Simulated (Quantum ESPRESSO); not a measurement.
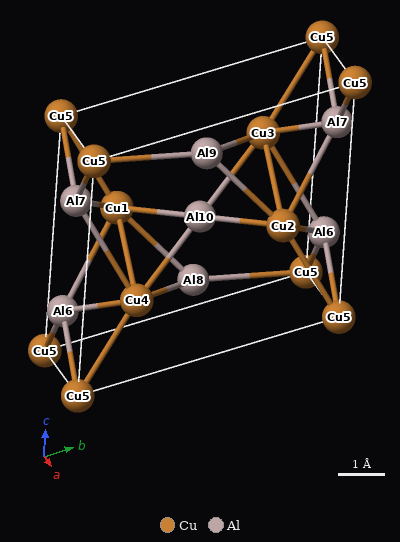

The structure as given in the input (ball-and-stick view of the cell of the calculation, seen slightly off an axis; atoms are numbered from 1 in the order of the input). An atom can appear more than once, as a periodic image.

# AlCu: single-point calculation (part 1 of 4)

The run: single-point calculation of AlCu (P-1, 10 atoms in the cell). Method and program: Kohn-Sham DFT of a periodic cell, PBE, SSSP 1.3 efficiency PBE, no spin polarisation (Quantum ESPRESSO 7.5).

The structure derives from a Materials Project entry. The volume is scaled by 0.94.

**Input file**
```
&CONTROL
  calculation = 'scf'
  prefix = 'pwscf'
  outdir = './tmp'
  pseudo_dir = './pseudo'
  tstress = .true.
  disk_io = 'nowf'
/
&SYSTEM
  ibrav = 0
  nat = 10
  ntyp = 2
  ecutwfc = 55
  ecutrho = 440
  nbnd = 46
  occupations = 'smearing'
  smearing = 'fd'
  degauss = 0.00367493
/
&ELECTRONS
  conv_thr = 2d-09
  electron_maxstep = 120
  mixing_beta = 0.5
/
ATOMIC_SPECIES
Cu    63.5460 Cu.paw.z_11.ld1.psl.v1.0.0-low.upf
Al    26.9815 Al.pbe-n-kjpaw_psl.1.0.0.UPF
CELL_PARAMETERS angstrom
   3.9729287747    0.0000000000    0.0000000000
   1.9692664414    5.8644506437    0.0000000000
   1.9800418477    2.0466684752    5.5022088188
ATOMIC_POSITIONS crystal
Cu     0.1090464200    0.2274545600    0.5543746400
Cu     0.8909535800    0.7725454400    0.4456253600
Cu     0.2603027900    0.7584930400    0.7241683700
Cu     0.7396972100    0.2415069600    0.2758316300
Cu     0.0000000000    0.0000000000    0.0000000000
Al     0.3768320900    0.0062290800    0.2394082900
Al     0.6231679100    0.9937709200    0.7605917100
Al     0.1548502900    0.5395164400    0.1504225900
Al     0.8451497100    0.4604835600    0.8495774100
Al     0.5000000000    0.5000000000    0.5000000000
K_POINTS automatic
7 5 5 0 0 0
```

Hardware: 2 threads of Intel Xeon (Granite Rapids), 128 GiB of memory available, shared host.

Run as:
```bash
OMP_NUM_THREADS=1 mpirun -n 2 pw.x -nk 2 -in pw.in > pw.out
```

**Output**
```
This program is part of the open-source Quantum ESPRESSO suite
     for quantum simulation of materials; please cite
         "P. Giannozzi et al., J. Phys.:Condens. Matter 21 395502 (2009);
         "P. Giannozzi et al., J. Phys.:Condens. Matter 29 465901 (2017);
         "P. Giannozzi et al., J. Chem. Phys. 152 154105 (2020);
          URL
     in publications or presentations arising from this work. More details at

     file Cu.paw.z_11.ld1.psl.v1.0.0-low.upf: wavefunction(s)  4S 3D renormalized
     file Al.pbe-n-kjpaw_psl.1.0.0.UPF: wavefunction(s)  3S 3P renormalized
     Message from routine setup:
     using ibrav=0 with symmetry is DISCOURAGED, use correct ibrav instead

     K-points division:     npool     =       2
     Subspace diagonalization in iterative solution of the eigenvalue problem:
     a serial algorithm will be used

     G-vector sticks info
     --------------------
     sticks:   dense  smooth     PW     G-vecs:    dense   smooth      PW
     Sum        2909    1457    421               134793    47761    7365

     Using Slab Decomposition

     bravais-lattice index     =            0
     lattice parameter (alat)  =       7.5077  a.u.
     unit-cell volume          =     865.1109 (a.u.)^3
     number of atoms/cell      =           10
     number of atomic types    =            2
     number of electrons       =        70.00
     number of Kohn-Sham states=           46
     kinetic-energy cutoff     =      55.0000  Ry
     charge density cutoff     =     440.0000  Ry
     scf convergence threshold =      2.0E-09
     mixing beta               =       0.5000
     number of iterations used =            8  plain     mixing
     Exchange-correlation= SLA  PW   PBX  PBC
                           (   1   4   3   4   0   0   0)

     celldm(1)=   7.507747  celldm(2)=   0.000000  celldm(3)=   0.000000
     celldm(4)=   0.000000  celldm(5)=   0.000000  celldm(6)=   0.000000

     crystal axes: (cart. coord. in units of alat)
               a(1) = (   1.000000   0.000000   0.000000 )
               a(2) = (   0.495671   1.476103   0.000000 )
               a(3) = (   0.498383   0.515154   1.384925 )

     reciprocal axes: (cart. coord. in units 2 pi/alat)
               b(1) = (  1.000000 -0.335797 -0.234956 )
               b(2) = (  0.000000  0.677460 -0.251996 )
               b(3) = (  0.000000  0.000000  0.722061 )

     PseudoPot. # 1 for Cu read from file:
     Cu.paw.z_11.ld1.psl.v1.0.0-low.upf
     Pseudo is Projector augmented-wave + core cor, Zval = 11.0
     Generated using &quot;atomic&quot; code by A. Dal Corso  v.6.3MaX
     Shape of augmentation charge: PSQ
     Using radial grid of 1199 points,  6 beta functions with:
                l(1) =   0
                l(2) =   0
                l(3) =   1
                l(4) =   1
                l(5) =   2
                l(6) =   2
     Q(r) pseudized with 0 coefficients

     PseudoPot. # 2 for Al read from file:
     Al.pbe-n-kjpaw_psl.1.0.0.UPF
     Pseudo is Projector augmented-wave + core cor, Zval =  3.0
     Generated using "atomic" code by A. Dal Corso  v.5.1
     Shape of augmentation charge: PSQ
     Using radial grid of 1135 points,  6 beta functions with:
                l(1) =   0
                l(2) =   0
                l(3) =   1
                l(4) =   1
                l(5) =   2
                l(6) =   2
     Q(r) pseudized with 0 coefficients

     atomic species   valence    mass     pseudopotential
     Cu               11.00    63.54600     Cu( 1.00)
     Al                3.00    26.98150     Al( 1.00)

      2 Sym. Ops., with inversion, found

   Cartesian axes

     site n.     atom                  positions (alat units)
         1        Cu     tau(   1) = (   0.4980802   0.6213344   0.7677674  )
         2        Cu     tau(   2) = (   1.4959744   1.3699219   0.6171578  )
         3        Cu     tau(   3) = (   0.9971795   1.4926715   1.0029190  )
         4        Cu     tau(   4) = (   0.9968752   0.4985847   0.3820062  )
         5        Cu     tau(   5) = (   0.0000000   0.0000000   0.0000000  )
         6        Al     tau(   6) = (   0.4992368   0.1325268   0.3315626  )
         7        Al     tau(   7) = (   1.4948179   1.8587294   1.0533626  )
         8        Al     tau(   8) = (   0.4972412   0.8738724   0.2083240  )
         9        Al     tau(   9) = (   1.4968135   1.1173838   1.1766011  )
        10        Al     tau(  10) = (   0.9970273   0.9956281   0.6924626  )

     number of k points=    88  Fermi-Dirac smearing, width (Ry)=  0.0037
                       cart. coord. in units 2pi/alat
        k(    1) = (   0.0000000   0.0000000   0.0000000), wk =   0.0114286
        k(    2) = (   0.0000000   0.0000000   0.1444121), wk =   0.0228571
        k(    3) = (   0.0000000   0.0000000   0.2888243), wk =   0.0228571
        k(    4) = (   0.0000000   0.1354919  -0.0503992), wk =   0.0228571
        k(    5) = (   0.0000000   0.1354919   0.0940129), wk =   0.0228571
        k(    6) = (   0.0000000   0.1354919   0.2384251), wk =   0.0228571
        k(    7) = (   0.0000000   0.1354919  -0.3392235), wk =   0.0228571
        k(    8) = (   0.0000000   0.1354919  -0.1948114), wk =   0.0228571
        k(    9) = (   0.0000000   0.2709839  -0.1007985), wk =   0.0228571
        k(   10) = (   0.0000000   0.2709839   0.0436137), wk =   0.0228571
        k(   11) = (   0.0000000   0.2709839   0.1880258), wk =   0.0228571
        k(   12) = (   0.0000000   0.2709839  -0.3896227), wk =   0.0228571
        k(   13) = (   0.0000000   0.2709839  -0.2452106), wk =   0.0228571
        k(   14) = (   0.1428571  -0.0479710  -0.0335651), wk =   0.0228571
        k(   15) = (   0.1428571  -0.0479710   0.1108470), wk =   0.0228571
        k(   16) = (   0.1428571  -0.0479710   0.2552592), wk =   0.0228571
        k(   17) = (   0.1428571  -0.0479710  -0.3223894), wk =   0.0228571
        k(   18) = (   0.1428571  -0.0479710  -0.1779773), wk =   0.0228571
        k(   19) = (   0.1428571   0.0875209  -0.0839643), wk =   0.0228571
        k(   20) = (   0.1428571   0.0875209   0.0604478), wk =   0.0228571
        k(   21) = (   0.1428571   0.0875209   0.2048599), wk =   0.0228571
        k(   22) = (   0.1428571   0.0875209  -0.3727886), wk =   0.0228571
        k(   23) = (   0.1428571   0.0875209  -0.2283765), wk =   0.0228571
        k(   24) = (   0.1428571   0.2230128  -0.1343636), wk =   0.0228571
        k(   25) = (   0.1428571   0.2230128   0.0100486), wk =   0.0228571
        k(   26) = (   0.1428571   0.2230128   0.1544607), wk =   0.0228571
        k(   27) = (   0.1428571   0.2230128  -0.4231879), wk =   0.0228571
        k(   28) = (   0.1428571   0.2230128  -0.2787757), wk =   0.0228571
        k(   29) = (   0.1428571  -0.3189549   0.0672333), wk =   0.0228571
        k(   30) = (   0.1428571  -0.3189549   0.2116455), wk =   0.0228571
        k(   31) = (   0.1428571  -0.3189549   0.3560576), wk =   0.0228571
        k(   32) = (   0.1428571  -0.3189549  -0.2215910), wk =   0.0228571
        k(   33) = (   0.1428571  -0.3189549  -0.0771788), wk =   0.0228571
        k(   34) = (   0.1428571  -0.1834630   0.0168341), wk =   0.0228571
        k(   35) = (   0.1428571  -0.1834630   0.1612462), wk =   0.0228571
        k(   36) = (   0.1428571  -0.1834630   0.3056584), wk =   0.0228571
        k(   37) = (   0.1428571  -0.1834630  -0.2719902), wk =   0.0228571
        k(   38) = (   0.1428571  -0.1834630  -0.1275780), wk =   0.0228571
        k(   39) = (   0.2857143  -0.0959421  -0.0671302), wk =   0.0228571
        k(   40) = (   0.2857143  -0.0959421   0.0772819), wk =   0.0228571
        k(   41) = (   0.2857143  -0.0959421   0.2216940), wk =   0.0228571
        k(   42) = (   0.2857143  -0.0959421  -0.3559545), wk =   0.0228571
        k(   43) = (   0.2857143  -0.0959421  -0.2115424), wk =   0.0228571
        k(   44) = (   0.2857143   0.0395499  -0.1175295), wk =   0.0228571
        k(   45) = (   0.2857143   0.0395499   0.0268827), wk =   0.0228571
        k(   46) = (   0.2857143   0.0395499   0.1712948), wk =   0.0228571
        k(   47) = (   0.2857143   0.0395499  -0.4063538), wk =   0.0228571
        k(   48) = (   0.2857143   0.0395499  -0.2619416), wk =   0.0228571
        k(   49) = (   0.2857143   0.1750418  -0.1679287), wk =   0.0228571
        k(   50) = (   0.2857143   0.1750418  -0.0235166), wk =   0.0228571
        k(   51) = (   0.2857143   0.1750418   0.1208956), wk =   0.0228571
        k(   52) = (   0.2857143   0.1750418  -0.4567530), wk =   0.0228571
        k(   53) = (   0.2857143   0.1750418  -0.3123408), wk =   0.0228571
        k(   54) = (   0.2857143  -0.3669259   0.0336682), wk =   0.0228571
        k(   55) = (   0.2857143  -0.3669259   0.1780803), wk =   0.0228571
        k(   56) = (   0.2857143  -0.3669259   0.3224925), wk =   0.0228571
        k(   57) = (   0.2857143  -0.3669259  -0.2551561), wk =   0.0228571
        k(   58) = (   0.2857143  -0.3669259  -0.1107439), wk =   0.0228571
        k(   59) = (   0.2857143  -0.2314340  -0.0167310), wk =   0.0228571
        k(   60) = (   0.2857143  -0.2314340   0.1276811), wk =   0.0228571
        k(   61) = (   0.2857143  -0.2314340   0.2720933), wk =   0.0228571
        k(   62) = (   0.2857143  -0.2314340  -0.3055553), wk =   0.0228571
        k(   63) = (   0.2857143  -0.2314340  -0.1611432), wk =   0.0228571
        k(   64) = (   0.4285714  -0.1439131  -0.1006954), wk =   0.0228571
        k(   65) = (   0.4285714  -0.1439131   0.0437168), wk =   0.0228571
        k(   66) = (   0.4285714  -0.1439131   0.1881289), wk =   0.0228571
        k(   67) = (   0.4285714  -0.1439131  -0.3895196), wk =   0.0228571
        k(   68) = (   0.4285714  -0.1439131  -0.2451075), wk =   0.0228571
        k(   69) = (   0.4285714  -0.0084212  -0.1510946), wk =   0.0228571
        k(   70) = (   0.4285714  -0.0084212  -0.0066825), wk =   0.0228571
        k(   71) = (   0.4285714  -0.0084212   0.1377297), wk =   0.0228571
        k(   72) = (   0.4285714  -0.0084212  -0.4399189), wk =   0.0228571
        k(   73) = (   0.4285714  -0.0084212  -0.2955067), wk =   0.0228571
        k(   74) = (   0.4285714   0.1270708  -0.2014938), wk =   0.0228571
        k(   75) = (   0.4285714   0.1270708  -0.0570817), wk =   0.0228571
        k(   76) = (   0.4285714   0.1270708   0.0873305), wk =   0.0228571
        k(   77) = (   0.4285714   0.1270708  -0.4903181), wk =   0.0228571
        k(   78) = (   0.4285714   0.1270708  -0.3459060), wk =   0.0228571
        k(   79) = (   0.4285714  -0.4148970   0.0001031), wk =   0.0228571
        k(   80) = (   0.4285714  -0.4148970   0.1445152), wk =   0.0228571
        k(   81) = (   0.4285714  -0.4148970   0.2889274), wk =   0.0228571
        k(   82) = (   0.4285714  -0.4148970  -0.2887212), wk =   0.0228571
        k(   83) = (   0.4285714  -0.4148970  -0.1443091), wk =   0.0228571
        k(   84) = (   0.4285714  -0.2794050  -0.0502961), wk =   0.0228571
        k(   85) = (   0.4285714  -0.2794050   0.0941160), wk =   0.0228571
        k(   86) = (   0.4285714  -0.2794050   0.2385281), wk =   0.0228571
        k(   87) = (   0.4285714  -0.2794050  -0.3391204), wk =   0.0228571
        k(   88) = (   0.4285714  -0.2794050  -0.1947083), wk =   0.0228571

     Dense  grid:   134793 G-vectors     FFT dimensions: (  54,  80,  80)

     Smooth grid:    47761 G-vectors     FFT dimensions: (  36,  60,  60)

     Initial potential from superposition of free atoms

     starting charge      69.9874, renormalised to      70.0000
     Starting wfcs are   65 randomized atomic wfcs
     Checking if some PAW data can be deallocated...

     Self-consistent Calculation

     iteration #  1     ecut=    55.00 Ry     beta= 0.50
     Davidson diagonalization with overlap
     ethr =  1.00E-02,  avg # of iterations =  4.6

     total energy              =   -1262.68054160 Ry
     estimated scf accuracy    <       0.87099800 Ry

     iteration #  2     ecut=    55.00 Ry     beta= 0.50
     Davidson diagonalization with overlap
     ethr =  1.24E-03,  avg # of iterations =  2.1

     total energy              =   -1262.89772224 Ry
     estimated scf accuracy    <       1.67486734 Ry

     iteration #  3     ecut=    55.00 Ry     beta= 0.50
     Davidson diagonalization with overlap
     ethr =  1.24E-03,  avg # of iterations =  2.0

     total energy              =   -1263.11357904 Ry
     estimated scf accuracy    <       0.01969595 Ry

     iteration #  4     ecut=    55.00 Ry     beta= 0.50
     Davidson diagonalization with overlap
     c_bands:  1 eigenvalues not converged
     c_bands:  1 eigenvalues not converged
     ethr =  2.81E-05,  avg # of iterations = 10.9

     total energy              =   -1263.11998938 Ry
     estimated scf accuracy    <       0.01395991 Ry

     iteration #  5     ecut=    55.00 Ry     beta= 0.50
     Davidson diagonalization with overlap
     ethr =  1.99E-05,  avg # of iterations =  2.6

     total energy              =   -1263.12090668 Ry
     estimated scf accuracy    <       0.00795233 Ry

     iteration #  6     ecut=    55.00 Ry     beta= 0.50
     Davidson diagonalization with overlap
     ethr =  1.14E-05,  avg # of iterations =  1.3

     total energy              =   -1263.12135670 Ry
     estimated scf accuracy    <       0.00067915 Ry

     iteration #  7     ecut=    55.00 Ry     beta= 0.50
     Davidson diagonalization with overlap
     c_bands:  1 eigenvalues not converged
     ethr =  9.70E-07,  avg # of iterations =  5.5

     total energy              =   -1263.12155777 Ry
     estimated scf accuracy    <       0.00030152 Ry

     iteration #  8     ecut=    55.00 Ry     beta= 0.50
     Davidson diagonalization with overlap
     ethr =  4.31E-07,  avg # of iterations =  1.6

     total energy              =   -1263.12159615 Ry
     estimated scf accuracy    <       0.00002528 Ry

     iteration #  9     ecut=    55.00 Ry     beta= 0.50
     Davidson diagonalization with overlap
     ethr =  3.61E-08,  avg # of iterations =  2.3

     total energy              =   -1263.12160233 Ry
     estimated scf accuracy    <       0.00000170 Ry

     iteration # 10     ecut=    55.00 Ry     beta= 0.50
     Davidson diagonalization with overlap
     ethr =  2.43E-09,  avg # of iterations =  4.1

     total energy              =   -1263.12160287 Ry
     estimated scf accuracy    <       0.00000069 Ry

     iteration # 11     ecut=    55.00 Ry     beta= 0.50
     Davidson diagonalization with overlap
     ethr =  9.81E-10,  avg # of iterations =  1.9

     total energy              =   -1263.12160297 Ry
     estimated scf accuracy    <       0.00000003 Ry

     iteration # 12     ecut=    55.00 Ry     beta= 0.50
     Davidson diagonalization with overlap
     ethr =  4.65E-11,  avg # of iterations =  3.5

     total energy              =   -1263.12160298 Ry
     estimated scf accuracy    <          2.1E-09 Ry

     iteration # 13     ecut=    55.00 Ry     beta= 0.50
     Davidson diagonalization with overlap
     ethr =  3.04E-12,  avg # of iterations =  4.3

     End of self-consistent calculation

          k = 0.0000 0.0000 0.0000 (  5963 PWs)   bands (ev):

     0.0032   4.2993   4.4055   4.4929   4.7169   5.4780   5.5335   6.0796
     6.1543   6.3604   6.4252   6.5240   6.5545   6.6337   6.7980   6.9607
     7.0464   7.0480   7.1474   7.1740   7.3804   7.4103   7.5257   7.5878
     7.6739   7.7284   7.9942   8.0533   8.3668   8.5948   8.7172   9.1205
    10.9106  11.2423  12.4827  12.8129  13.0025  13.6390  13.6608  13.8877
    15.0833  15.7753  17.8848  17.9917  18.1162  18.2568

          k = 0.0000 0.0000 0.1444 (  5955 PWs)   bands (ev):

     0.1952   3.0830   4.0529   4.7706   5.1788   5.6194   5.8277   6.1302
     6.2297   6.4096   6.5178   6.5596   6.5626   6.5789   6.7851   6.8675
     6.8782   6.9869   7.2584   7.3678   7.3889   7.3938   7.6142   7.7048
     7.7527   7.7999   7.9494   7.9926   8.2964   8.5783   9.0875   9.7244
    10.5209  11.4782  11.7858  12.3061  12.7985  13.6143  13.8498  14.5999
    15.5203  15.9925  16.5823  16.6299  17.2248  17.4827

          k = 0.0000 0.0000 0.2888 (  5957 PWs)   bands (ev):

     0.7296   1.8820   3.8408   4.5025   5.5848   5.7791   5.9372   6.2688
     6.4460   6.4570   6.5006   6.5282   6.5814   6.6172   6.7258   6.7822
     6.8982   7.0097   7.1918   7.3549   7.4945   7.5956   7.6447   7.7385
     7.8332   7.8699   7.9977   8.0010   8.2294   8.5733  10.3427  10.4261
    10.6481  10.8924  10.9209  12.6356  13.3236  13.3372  13.5068  13.7121
    14.8328  14.9665  15.9954  16.1805  17.5414  17.6906

          k = 0.0000 0.1355-0.0504 (  5957 PWs)   bands (ev):

     0.2021   3.0247   4.0818   4.8442   5.1233   5.7669   5.8298   6.0338
     6.1997   6.3355   6.4690   6.5366   6.6248   6.6556   6.8212   6.9587
     7.0191   7.0235   7.1288   7.2803   7.3171   7.4621   7.5071   7.5633
     7.6861   7.7476   7.9569   8.0581   8.2791   8.7763   9.1756   9.6461
    10.4947  11.7424  11.7758  12.0978  12.9623  13.2484  13.9109  14.5760
    15.7918  16.1281  16.3421  16.9338  17.0024  17.8038

          k = 0.0000 0.1355 0.0940 (  5941 PWs)   bands (ev):

     0.2614   3.3824   3.8566   4.0631   5.3384   5.4847   6.0180   6.0691
     6.1591   6.3489   6.5037   6.6009   6.6036   6.7325   6.7899   6.8592
     7.0428   7.1069   7.2237   7.2356   7.4768   7.4864   7.5752   7.6269
     7.6838   7.7263   7.9633   7.9855   8.2399   8.5753   8.9351   9.8036
    10.6536  12.4015  12.5474  13.0175  13.3625  13.7915  13.8412  13.9664
    15.0507  15.5490  15.7103  16.0401  16.6016  17.0763

          k = 0.0000 0.1355 0.2384 (  5961 PWs)   bands (ev):

     0.6901   2.3931   3.1322   4.6214   5.3677   5.6150   6.1554   6.1771
     6.2603   6.4462   6.4670   6.5494   6.5811   6.6142   6.8863   6.9104
     6.9752   7.0391   7.3919   7.4168   7.4836   7.4973   7.6133   7.6850
     7.7763   7.8268   7.9366   7.9937   8.2447   8.5837   9.4362   9.7632
    11.9101  12.1506  12.1692  12.5299  13.0477  13.8072  14.0035  14.3677
    14.7454  14.7773  15.0973  15.9783  15.9905  16.6397

          k = 0.0000 0.1355-0.3392 (  5949 PWs)   bands (ev):

     1.0854   1.7824   2.7529   5.1695   5.6349   5.6683   6.1057   6.1931
     6.3478   6.4669   6.4938   6.5583   6.5776   6.6308   6.7822   6.8999
     6.9568   7.0262   7.2761   7.3404   7.5022   7.5903   7.6099   7.7220
     7.7731   7.8369   7.9943   8.2048   8.2860   8.6515   9.7188   9.8233
    11.0216  11.7057  11.8004  12.5546  13.1397  13.1815  13.7298  13.9594
    14.8258  15.0408  15.1783  16.7430  16.7951  17.1947

          k = 0.0000 0.1355-0.1948 (  5954 PWs)   bands (ev):

     0.5214   2.7190   2.7926   5.3766   5.6110   5.7838   6.0196   6.0848
     6.3823   6.3861   6.5219   6.5384   6.6022   6.6466   6.7473   6.8252
     6.9027   6.9885   7.2847   7.3114   7.3407   7.5143   7.5741   7.7147
     7.7576   7.7709   8.0017   8.0372   8.5385   9.0286   9.4445   9.8088
    10.4527  10.4700  11.5586  11.9817  12.8102  13.4141  13.8245  15.3733
    15.6712  15.8783  16.2929  16.8053  16.9411  17.3884

          k = 0.0000 0.2710-0.1008 (  5955 PWs)   bands (ev):
```

The PBE single point behind this (10 atoms in its input) took 4 min on 2 MPI ranks of Intel Xeon 6975P-C (Granite Rapids). The machine was shared, so the time is rough.
